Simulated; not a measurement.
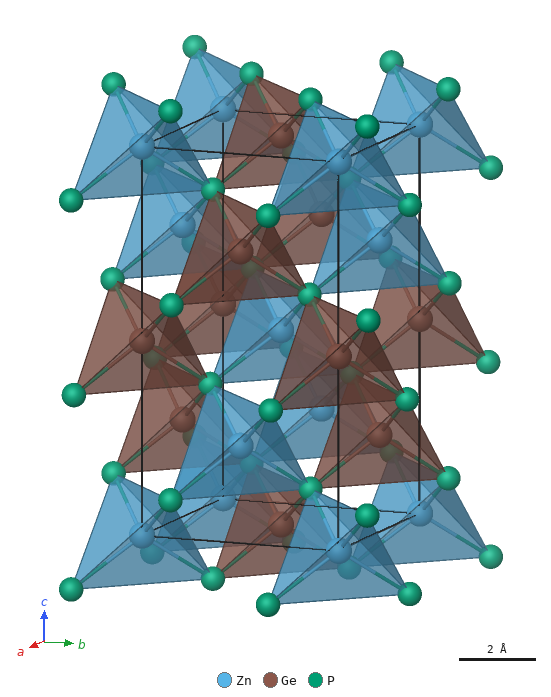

Polyhedral representation of a periodic structure, projected slightly off an axis. Atoms at the boundary of the conventional unit cell (the box) are drawn once for each face, edge or corner they touch. Some neighbours outside the box are added.

ZnGeP2, space group I-42d (No. 122), a = 5.61 Å, b = 5.61 Å, c = 10.44 Å, α = 90.00°, β = 90.00°, γ = 90.00°.

Run with DFT, HSE06, plane waves, PAW and these settings: a kinetic-energy cutoff of 420 eV, k-points about 0.40 Å⁻¹ apart, no spin polarisation.

### How large a gap does the method give, if there is one?

A semiconductor at this level, with a gap of 1.67 eV, indirect; the smallest direct gap is 1.71 eV.

### Would the cell expand or shrink if it could?

The computed pressure is -1.8 GPa (stretched: it would shrink). The stress isn't hydrostatic: its largest component is 3.0 GPa in size.

The structure was taken from a structure listed in the Materials Project. The cell was then strained or its atoms displaced on purpose. The program was used for an electronic-structure calculation on it.

Cost: the HSE06 single point behind this (8 atoms in its input) took 67 s on one NVIDIA H100 GPU, with 2 threads of AMD EPYC 7R13 (Zen 3). The host was shared, so the time is rough. The program was a development build.
